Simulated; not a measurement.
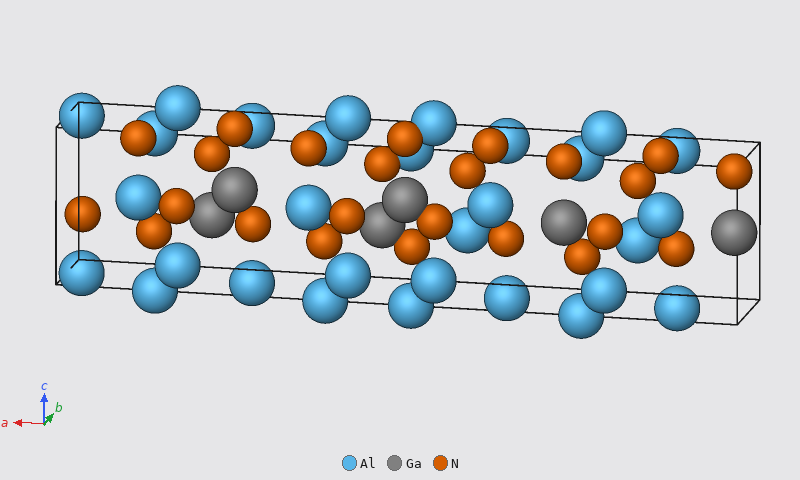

View from a general direction, drawn as a spheres-only model. The conventional unit cell is drawn as a box.

Al$_{3}$GaN$_{4}$, space group Cm (No. 8), a = 21.64 Å, b = 3.12 Å, c = 5.04 Å, α = 90.00°, β = 90.03°, γ = 90.00°.

Computational set-up: DFT r2SCAN, scalar-relativistic, plane waves, PAW, a kinetic-energy cutoff of 500 eV, k-points about 0.29 Å⁻¹ apart, Gaussian smearing of 0.05 eV, no spin polarisation.

Predict the gap.

An insulator at this level, with a gap of 3.08 eV on the k-mesh (the true edges may lie between mesh points, so the gap can be somewhat smaller).

Would the cell expand or shrink if it could?

The computed pressure is 75.4 GPa (compressed: it would expand). The stress isn't hydrostatic: its largest component is 158.7 GPa in size.

The model was built from a structure listed in the Materials Project. The cell was then strained or its atoms displaced on purpose. It was run through an electronic-structure code as a DFT input.

At this level of theory the run's own cell isn't at rest (compressed, at 75 GPa and force components up to 99.8 eV/Å), so its distances can differ from those at equilibrium, the more so the softer the solid.

Time and hardware: the r2SCAN single point behind this (16 atoms in its input) took 47 s of wall time on 2 threads of Arm Neoverse V1, with a peak memory of 0.83 GiB. Launch command: `dft run input.yaml --threads 2 --pin off --max-ram 5120MiB --backend cpu --events-out ev --progress --plain --runs-dir out`. The host was shared, so the time is rough. The program was a development build.
